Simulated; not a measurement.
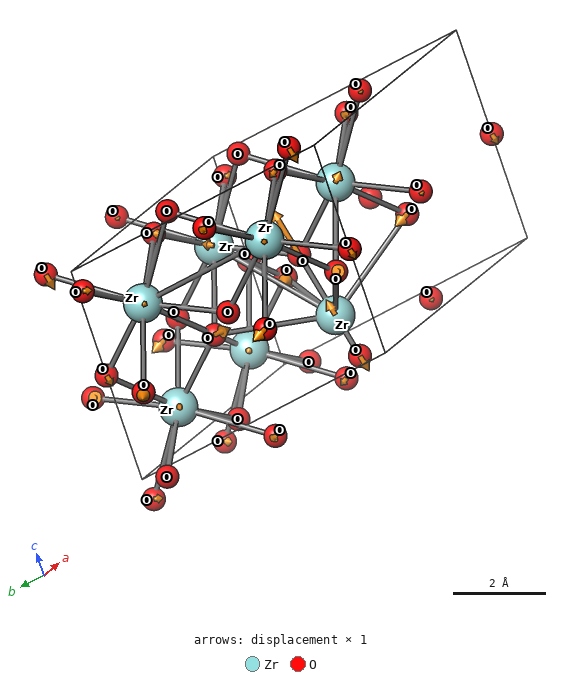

A relaxation of a defect cell of composition Zr$_{7}$O$_{16}$ (started half-way along a vacancy jump, in the symmetry of that start). The starting structure is drawn; orange arrows show the displacements, at their true length.

Style: ball-and-stick. Shown: the cell of the calculation (origin shifted), from a free direction.

These are results of DFT PBEsol, scalar-relativistic, plane waves, PAW, not measurements. Set-up: plane-wave cutoff 420 eV; k-point mesh 4 × 4 × 4; occupations gaussian; smearing width 0.05 eV; no spin polarisation; atoms relaxed in a fixed cell; force threshold 0.02 eV/Å; at most 60 steps.

Which element moves most?

Oxygen: up to 1.18 Å, against 0.42 Å for zirconium.

Describe the change and its energy.

The atom that moves furthest is an O atom (1.18 Å along [1 1 2]). By element the largest moves are O 1.18 Å, Zr 0.42 Å. The cell stays as it was. Near-neighbour distances that change, for instance: O–O 2.589 → 1.450 Å, O–Zr 1.043 → 1.876 Å, O–Zr 1.545 → 2.311 Å, O–Zr 2.741 → 2.173 Å. Bond angles that change, for instance: Zr–O–Zr 119.6° → 177.9°, Zr–O–Zr 120.2° → 91.1°, Zr–O–Zr 119.6° → 96.7°. Over 11 accepted moves (13 points after the start) the energy falls by 50.027 eV per cell of the calculation. The largest force component goes from 220 to 0.019 eV/Å. The line search rejected the trial step at point 8 of the run, counted from 0. 1 step only repeated the SCF at the same geometry.

Limits of the set-up: the periodic images lie only 7.2 Å apart, so the values are limited by the cell's size.

The PBEsol relaxation behind this (23 atoms in its input) took 11 min on 4 threads of Arm Neoverse N1, with a peak memory of 1.2 GiB. Command: `dft run input.yaml --threads 4 --pin off --max-ram 9216MiB --backend cpu --events-out ev --progress --plain --runs-dir out`. The host was shared with other jobs. The program was a development build.
